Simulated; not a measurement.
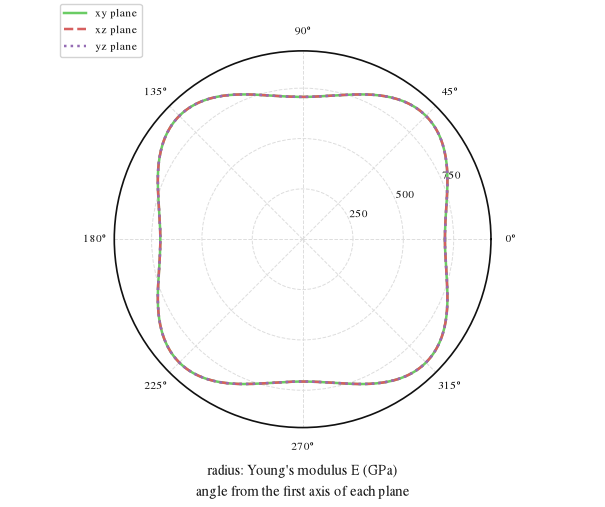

The figure shows the Young's modulus as a function of direction in the xy, xz and yz planes.

Computed with an electronic-structure code: plane-wave DFT, no spin polarisation; elastic constants in Voigt order on the axes of the given cell. Level: PBEsol.

For which of these solids was it computed?
A. ZnS, F-43m (No. 216), 19.7 Å³/atom
B. BN, F-43m (No. 216), 6.0 Å³/atom
C. ZnO, P6_3mc (No. 186), 11.9 Å³/atom

Answer. B, BN: E along x, y, z: 707, 707, 707 GPa. The others give: ZnS, E along x, y, z: 58.8, 58.8, 58.8 GPa; ZnO, E along x, y, z: 117, 117, 139 GPa.

For BN, limits of the calculation: cell stressed by over 3 GPa; pulay correction over one gpa.

Time and hardware: 3 timed runs behind this (PBEsol elastic-constant) took 6.8 s to 1.7 min of wall time each, on 2 threads of Arm Neoverse V1 or Intel Xeon at 2.7 GHz. Shared hosts; development build.
